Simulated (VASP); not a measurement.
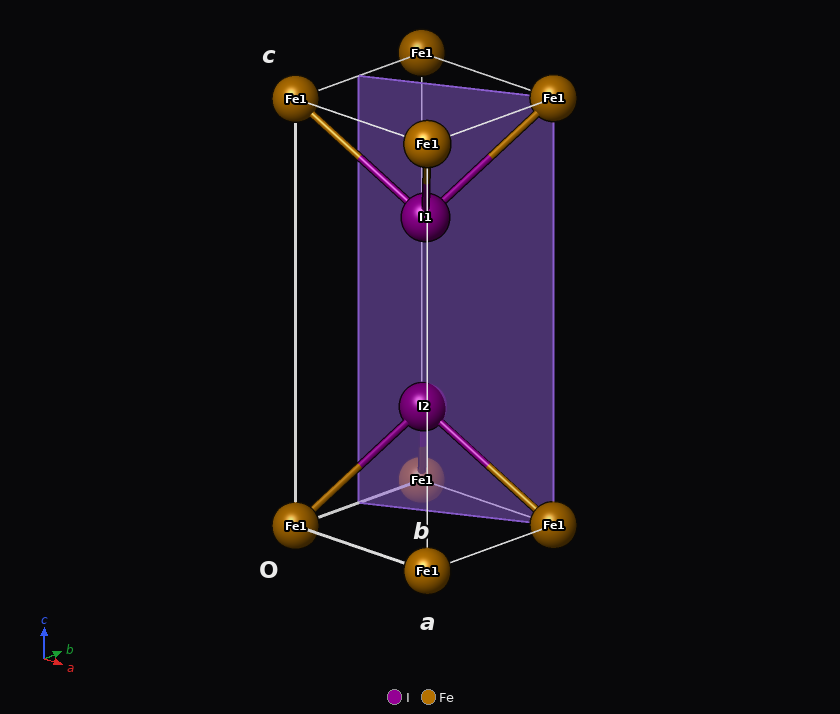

For FeI2, the end point of a relaxation with VASP 6.6.1, VASP Kohn-Sham DFT of a periodic cell, PBE with D4, VASP PAW PBE potentials, recommended: the shaded plane is a symmetry element of the crystal. Geometry calculated from the standardised cell; symmetry tolerance 0.002 Å.

a = 3.939 Å, b = 3.939 Å, c = 6.658 Å, α = 90.00°, β = 90.00°, γ = 120.00°.

```json
{"atom": "I1", "x": "0.6667", "y": "0.3333", "z": "0.7570"}
{"atom": "I2", "x": "0.3333", "y": "0.6667", "z": "0.2430"}
{"atom": "Fe1", "x": "0.0000", "y": "0.0000", "z": "0.0000"}
```

Q: Is it a mirror or a glide plane, and what is the operation?

A: It is a mirror plane, parallel to (1 −2 0), through (0.400, 0.700, 1/2): x, y, z → x, x−y+1, z.

Q: Onto which atom does it carry each atom (up to whole multiples of a, b and c)?

A: I1 → I1, I2 → I2, Fe1 → Fe1.

Q: What is the crystal's space group?

A: P-3m1 (No. 164).

Timing: the PBE+D4 cell relaxation behind this (3 atoms in its input) needed 18 min on one MPI rank of Intel Xeon Platinum 8488C (Sapphire Rapids). Command: `mpirun -np 1 vasp_std > vasp.out`. The host was shared, so the time is rough.
